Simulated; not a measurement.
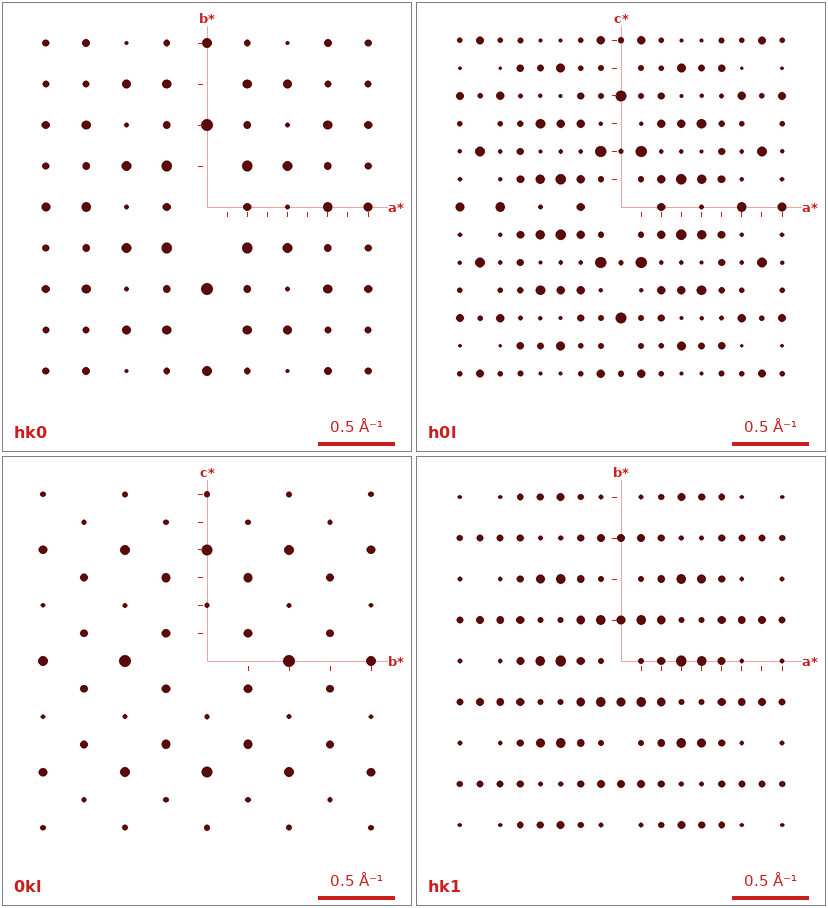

Simulated precession-type sections (X-rays; kinematic intensities, B = 0.5 Å²). The ticks mark integer indices of the conventional cell.

The compound is GdSi. Structure: coordinates from a relaxation (final pressure about 20 GPa) with DFT, PAW plane waves, pbe.

Read the reciprocal cell and give the direct cell.

Answer. a* = 0.133, b* = 0.271, c* = 0.184 Å⁻¹; the cell is orthorhombic with a = 7.50 Å, b = 3.68 Å, c = 5.44 Å.

List the systematic absences.

Answer. Reflections are present only under these conditions. hkl: no condition; hk0: h = 2n; h0l: no condition; 0kl: k + l = 2n; h00: h = 2n; 0k0: k = 2n; 00l: l = 2n. The lattice is primitive (P). A few very weak reflections are below the display threshold.

Which space groups fit?

Answer. The intensities have Laue symmetry mmm (the hk0 layer shows 2mm, hk1 shows 2mm). With these conditions the candidates are Pn2_1a (No. 33), Pnma (No. 62) (symbols for these axes; some are non-standard settings). Diffraction geometry alone does not choose among them; the structure has Pnma.

The run behind this (8 atoms in its input) needed 4.5 min of wall time on 2 threads of Arm Neoverse V2. Command: `dft run input.yaml --threads 2 --pin off --max-ram 4096MiB --backend cpu --events-out ev --progress --plain --runs-dir out`. The host was shared with other jobs. The program was a development build.
